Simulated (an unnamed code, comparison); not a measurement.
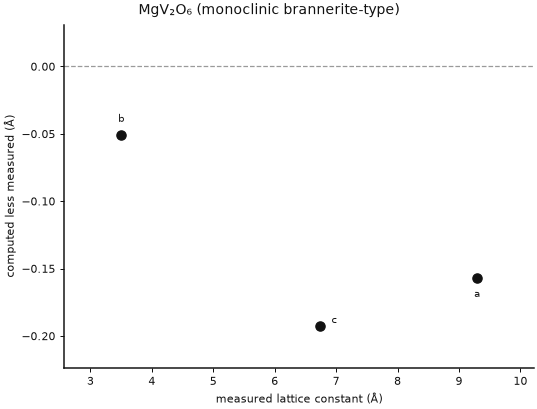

Computed with the unnamed code: density functional and related methods for the ideal system with static nuclei, beside a published experiment.

- method: LDA
- wave cutoff: 420 eV
- k mesh: 8x8x4

**Figure.** Comparison of calculated and measured values of the lattice constant for MgV₂O₆ (monoclinic brannerite-type), space group C2/m (No. 12). The deviations are plotted against the measured values.

The measurement: powder XRD; powder.

The mean deviation, computed less measured, is −0.134 Å and the mean absolute deviation 0.134 Å; every computed value is too low. The largest miss is that of c: 6.548 computed against 6.741 Å measured. The values, computed (measured): a 9.139 (9.296); b 3.449 (3.500); c 6.548 (6.741).

Note: about the measurement of a: Sentence also cites the JCPDS card; values taken as the authors' refinement because they carry uncertainties; same cell edge in the same C2/m setting; measured on powder at ambient pressure, computed with static nuclei; about the measurement of b: Sentence also cites the JCPDS card; values taken as the authors' refinement because they carry uncertainties; same cell edge along the unique axis in the same C2/m setting; computed with static nuclei; about the measurement of c: Sentence also cites the JCPDS card; values taken as the authors' refinement because they carry uncertainties; same cell edge in the same C2/m setting; computed with static nuclei.

Notes kept with the whole set of runs made for this paper; some concern runs or levels that aren't shown here:
- Plain PBE (with or without D3, U or spin-orbit coupling) is not among the levels shown.
- r2SCAN is not among the levels shown.

Run times: 3 of the runs behind this (unnamed code; inputs of 9 atoms) took 4 to 96 s of wall time each, on 4 threads of Arm Neoverse V1. For example: LDA single point, 4 s; LDA cell relaxation, 96 s. Launch command: `dft run input.yaml --threads 4 --pin off --max-ram 10240MiB --backend cpu --events-out ev --progress --plain --runs-dir out`. The times give a sense of scale, and aren't a controlled comparison. The hosts were shared, so the times are rough. The unnamed code was a development build.
